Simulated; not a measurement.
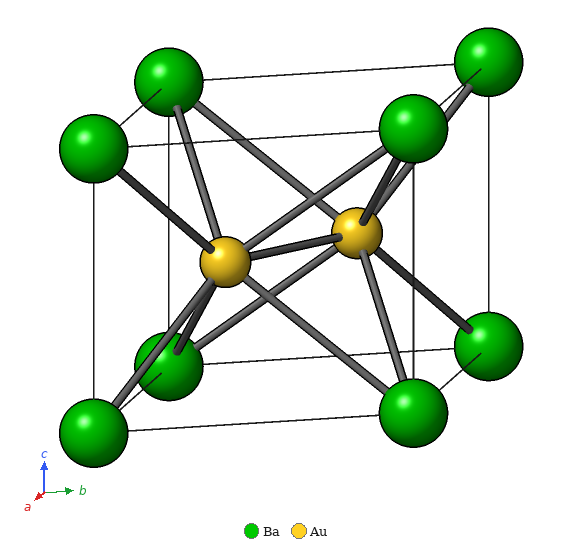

Ball-and-stick representation of a periodic structure, projected slightly off an axis. One conventional unit cell is outlined, and atoms on its boundary appear in each equivalent place. Cell: a = 4.84 Å, b = 4.84 Å, c = 4.20 Å, α = 90.00°, β = 90.00°, γ = 120.00°.

Its origin is a structure as deposited in the Crystallography Open Database. Earlier steps of the study may have refined or changed the cell and positions. It was run through an electronic-structure code as a DFT input.

### What structure is drawn here?

It has the composition BaAu₂. Its lattice is primitive hexagonal, its space group P6/mmm (No. 191). Prototype: AlB₂ type. One cell contains 1 Ba, 2 Au, 3 atoms in all. Ba is coordinated by twelve Au at about 3.5 Å. Au is linked to six Ba and three Au (about 3.5 Å to Ba, 2.8 Å to Au). The bonds build a three-dimensional framework.

All computed values are from DFT r2SCAN, scalar-relativistic, plane waves, PAW. Settings: a kinetic-energy cutoff of 500 eV, Brillouin-zone sampling on a 12×12×10 mesh, Gaussian smearing of 0.1 eV, no spin polarisation.

### Is the electronic structure metallic or gapped?

No gap: in this calculation bands cross the Fermi level.

### What charge does Bader's analysis assign to each element?

Ba +1.38 e; Au -0.69 e.

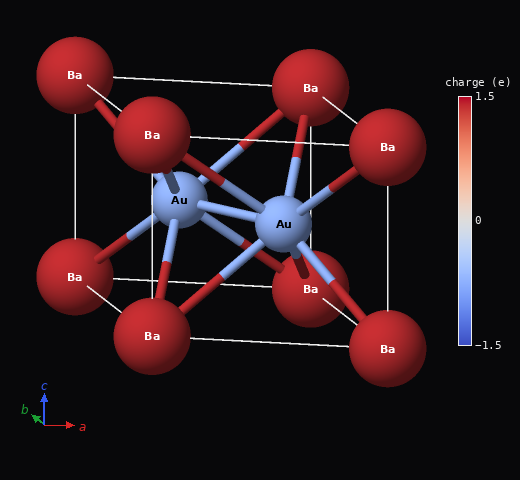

The atoms coloured by those charges. The run's cell of 3 atoms is drawn.

### Has the structure come to rest?

Yes. All forces vanish to within 0.01 eV/Å. The pressure is 0.0 GPa, close to zero.

Timing: the r2SCAN single point behind this (3 atoms in its input) needed 97 s of wall time on one thread of Arm Neoverse V2. Launch command: `dft run input.yaml --threads 1 --pin off --max-ram 2560MiB --backend cpu --events-out ev --progress --plain --runs-dir out`. The host was shared with other jobs. The program was a development build.
